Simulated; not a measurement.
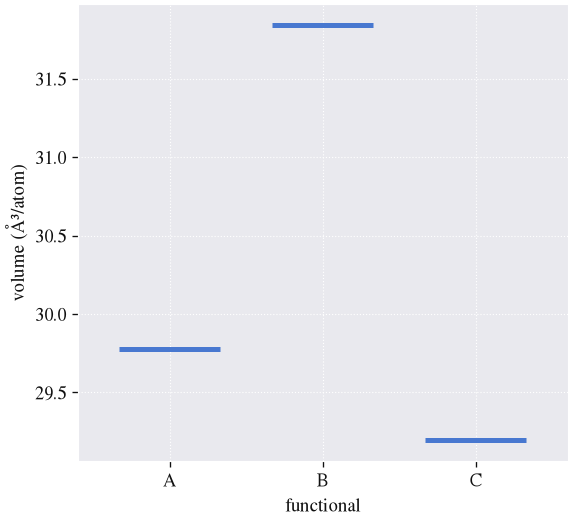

The plot gives the computed volume by functional for Sb, space group R-3m (No. 166). The labels are replaced by letters. In alphabetical order the cases are: LDA; PBE; PBE+D3(BJ).

Cell as given: a = 4.507 Å, b = 4.507 Å, c = 4.507 Å, α = 57.11°, β = 57.11°, γ = 57.11°; 2 atoms.

Calculation: volume and cell lengths of one structure relaxed by several density functionals; plane waves with PAW datasets, Γ-centred k mesh. All runs: no spin polarisation.

```
       setting     value
   occupations  Gaussian
smearing width    0.1 eV
```

The space group named is that of the starting cell.

**Which letter stands for which functional?**

A: PBE+D3(BJ) (29.8 Å³/atom); B: PBE (31.8 Å³/atom); C: LDA (29.2 Å³/atom).

Time and hardware: 3 of the runs behind this (inputs of 2 atoms) needed 49 to 63 s of wall time each, on one thread of Arm Neoverse V2. The hosts were shared, so the times are rough. The program was a development build.
